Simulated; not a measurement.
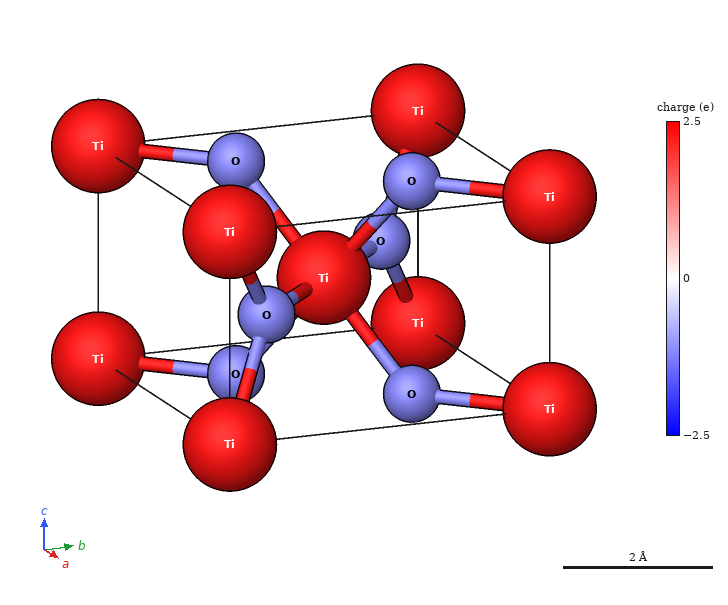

This ball-and-stick model is shown slightly off an axis. One simulation cell is outlined, and atoms on its boundary appear in each equivalent place. The atoms of this TiO₂ cell are coloured by their Bader charge.

The calculation used an electronic-structure code, DFT PBE, scalar-relativistic, plane waves, PAW, with a cutoff energy of 420 eV, a 6×6×10 mesh of k-points, Gaussian smearing of 0.02 eV, no spin polarisation.

Which atoms are positive and which negative?

Answer. Most positive: Ti; most negative: O. Charges: about Ti +2.3 e; O -1.1 e. The transfer is large, as in an ionic solid.

The model was built from a measured structure from the Crystallography Open Database. Earlier steps of the study may have refined or changed the cell and positions. A calculation with the program used it as input.

A run of the PBE single point behind this (6 atoms in its input) took 63 s of wall time on one thread of Arm Neoverse V2. The host was shared, and the program was a development build.
